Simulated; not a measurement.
System: a slab cut from GaSb (slab content Ga₉Sb₉), space group F-43m (No. 216).

Structure:
```yaml
crystal:
  lattice:
    - [0.00000, 3.05560, 3.05560]
    - [3.05560, 0.00000, 3.05560]
    - [3.05560, 3.05560, 0.00000]
  atoms:
    - { symbol: Ga, position: [0.00000, 0.00000, 0.00000] }
    - { symbol: Sb, position: [0.75000, 0.75000, 0.75000] }
```

Computed with an electronic-structure code: spacing and rumpling of the atomic planes of a slab cut from the relaxed bulk cell along the Miller plane (conventional indices), bottom to top, after all atoms relax, plane waves with PAW datasets, Γ-centred k mesh. Level: PBEsol, no spin polarisation.

space group in which the indices count 216; Miller index h 2; Miller index k 1; Miller index l 0; top plane Ga; bottom plane Sb; planes 18; surface cell (1, 1); slab thickness as cut 11.62 Å; vacuum 15 Å; surface area 41.76 Å²; surface a 6.111 Å; surface b 7.485 Å; surface angle 114.1 °; slab atoms 18; wave cutoff 420 eV; k mesh 6×5×1; occupations Gaussian; smearing width 0.1 eV; boundary dipole corrected.

Describe the result: the spacing change of each pair of planes. The cases: 1–2; 2–3; 3–4; 4–5; 5–6; 6–7; 7–8; 8–9; 9–10; 10–11; 11–12; 12–13; 13–14; 14–15; 15–16; 16–17; 17–18.

The least value, −1.075 Å, is that of 17–18, and the largest, 0.346 Å, that of 1–2.

```tsv
pair of planes	spacing change (Å)	spacing to next (Å)	content of the two planes
1–2	0.346	1.029	Sb and Ga
2–3	-0.541	0.143	Ga and Sb
3–4	0.009	0.692	Sb and Ga
4–5	0.045	0.728	Ga and Sb
5–6	0.084	0.767	Sb and Ga
6–7	0.049	0.732	Ga and Sb
7–8	-0.134	0.550	Sb and Ga
8–9	-0.008	0.675	Ga and Sb
9–10	0.147	0.830	Sb and Ga
10–11	-0.005	0.678	Ga and Sb
11–12	-0.127	0.557	Sb and Ga
12–13	-0.013	0.670	Ga and Sb
13–14	0.232	0.915	Sb and Ga
14–15	-0.055	0.628	Ga and Sb
15–16	-0.178	0.506	Sb and Ga
16–17	0.277	0.960	Ga and Sb
17–18	-1.075	-0.391	Sb and Ga
```

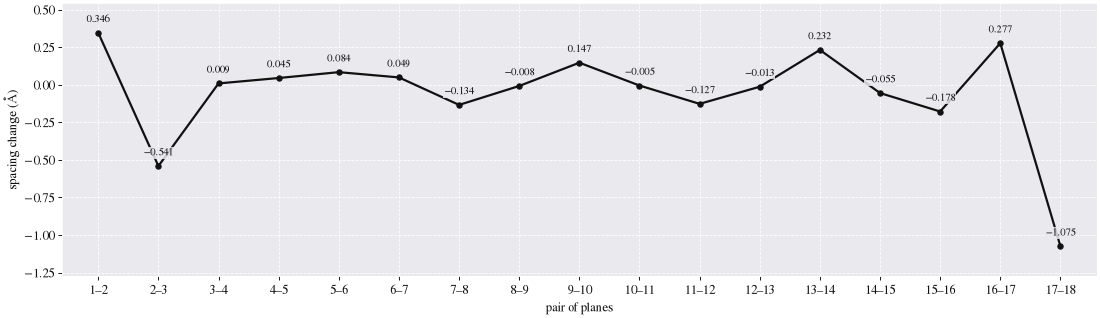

Caveats: the gap is small or closes, and spin-orbit coupling could change it; coarse k mesh; k mesh lowers the symmetry; the slab's middle relaxes too.

Wall time of the runs: PBEsol cell relaxation (2 atoms), 30 s on one thread of Arm Neoverse V2; PBEsol single point (2 runs, 2 to 18 atoms), 7.2 to 77 s each on 2 threads of Intel Xeon 6975P-C (Granite Rapids); PBEsol relaxation (18 atoms), 22 min on 2 threads of Intel Xeon 6975P-C (Granite Rapids). Launch command of the longest: `dft run input.yaml --threads 2 --pin off --max-ram 5120MiB --backend cpu --events-out ev --progress --plain --runs-dir out`. The times give a sense of scale, and aren't a controlled comparison. The hosts were shared with other jobs. The program was a development build.
